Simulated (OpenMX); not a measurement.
**Energy of HfC along an even scaling of the cell**

System: HfC (Fm-3m, 2 atoms in the cell).
Method: Kohn-Sham DFT of a periodic cell, PBE, OpenMX 2013 PBE set, no spin polarisation (OpenMX 3.8.5).

The 7 runs differ only in the geometry, by an even scaling of the cell at fixed fractional positions. The structure derives from an entry of the Crystallography Open Database.

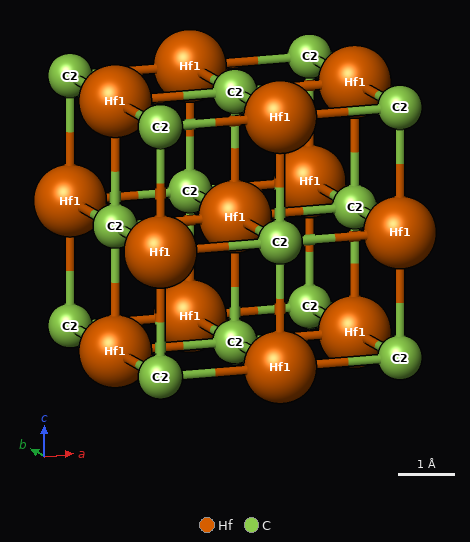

Figure 1. The structure of run 4 (ball-and-stick view of the cell 4 times as large as that of the calculation, set on its symmetry axes, seen slightly off an axis; atoms are numbered from 1 in the order of the input). An atom can appear more than once, as a periodic image.

## Input of run 4
```
System.CurrrentDirectory             ./
System.Name                          HfC
DATA.PATH                            ./DFT_DATA13
level.of.stdout                      1
level.of.fileout                     0
Species.Number                       2
<Definition.of.Atomic.Species
  Hf  Hf7.0-s3p2d2f1         Hf_PBE13
  C   C6.0-s2p2d1            C_PBE13
Definition.of.Atomic.Species>

Atoms.Number                         2
Atoms.SpeciesAndCoordinates.Unit     FRAC
<Atoms.SpeciesAndCoordinates
    1  Hf    0.5000000000    0.5000000000    0.5000000000   6.000  6.000
    2  C     0.0000000000    0.0000000000    0.0000000000   2.000  2.000
Atoms.SpeciesAndCoordinates>

Atoms.UnitVectors.Unit               Ang
<Atoms.UnitVectors
     0.0000000000    2.3250000000    2.3250000000
     2.3250000000    0.0000000000    2.3250000000
     2.3250000000    2.3250000000    0.0000000000
Atoms.UnitVectors>

scf.XcType                           GGA-PBE
scf.SpinPolarization                 off
scf.ElectronicTemperature            580.226
scf.energycutoff                     400.0
scf.maxIter                          100
scf.EigenvalueSolver                 band
scf.Kgrid                            11 11 11
scf.Mixing.Type                      rmm-diisk
scf.Init.Mixing.Weight               0.05
scf.Min.Mixing.Weight                0.001
scf.Max.Mixing.Weight                0.3
scf.Mixing.History                   25
scf.Mixing.StartPulay                8
scf.criterion                        1.0e-8
scf.stress.tensor                    on
MD.Type                              nomd
```

Command:
```bash
openmx HfC.dat -nt 1 > HfC.std
```

Run 2 has the same physical settings and fractional positions; its lattice vectors (Å) are:
```
   0.000000    2.293577    2.293577
   2.293577    0.000000    2.293577
   2.293577    2.293577    0.000000
```

## Results, with one run withheld

| run | volume per atom (Å³) | free energy per atom, from the lowest run given (meV) |
| --- | --- | --- |
| 1 | 11.814 | 35.45 |
| 2 | 12.065 | ? |
| 3 | 12.317 | 3.23 |
| 4 | 12.568 | 0.00 |
| 5 | 12.819 | 4.20 |
| 6 | 13.071 | 15.29 |
| 7 | 13.322 | 32.71 |

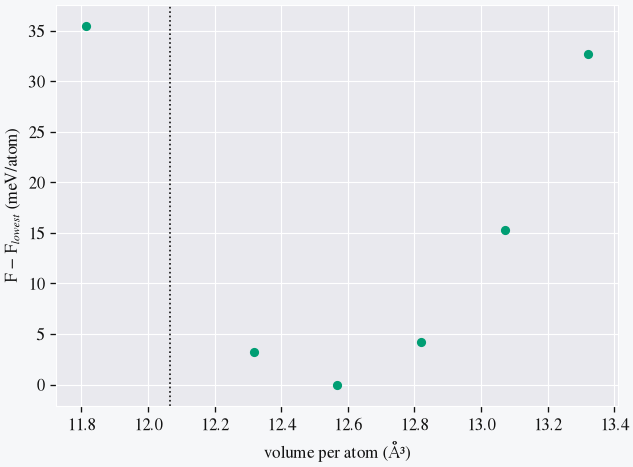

Figure 2. Free energy per atom of the runs given; the dotted line marks run 2.

Fit the runs given and predict run 2.

A cubic polynomial in V^(−2/3) (the Birch–Murnaghan form), fitted to the 6 runs given, misses them by at most 0.04 meV per atom. With x = V^(−2/3) − 0.18433 Å⁻², it reads F = 0.39467 − 1059.2 x + 6.2194e+05 x² − 7.1917e+05 x³ (meV per atom). At run 2 it gives 14.85 meV per atom, and the run itself gives 14.61. The fit has its minimum at 12.549 Å³ per atom, where V d²F/dV² gives 241 GPa: the bulk modulus at this level, since symmetry fixes the shape and the positions.

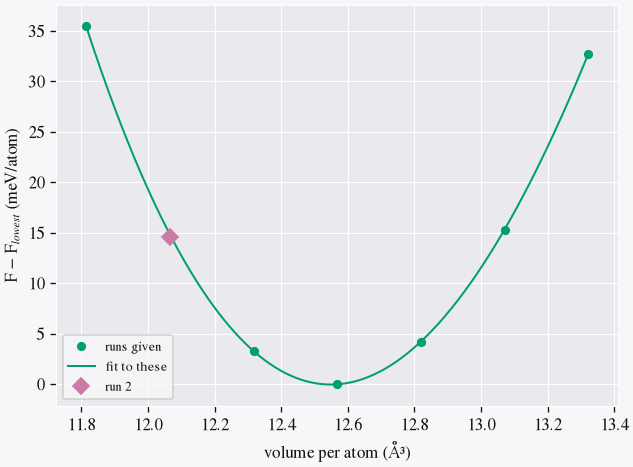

Figure 3. The fit and the withheld run.

## Some lines of the output (run 2)
```
[...]
  Cell_Volume =    162.842067495957 (Bohr^3)
        Total energy (Hartree) at MD = 1
   kloop=0
   kloop=1
   kloop=665
```

Notes: Spin–orbit coupling is left out, which matters for Hf. With a small basis of atomic orbitals these values can differ much from converged plane-wave results.

Timing: 7 timed runs behind this (PBE single point; inputs of 2 atoms) took 2.1 to 3.6 min of wall time each (median 2.6 min), on one thread of AMD EPYC 7R43 (Zen 3) or Arm Neoverse V1. The hosts were shared with other jobs.
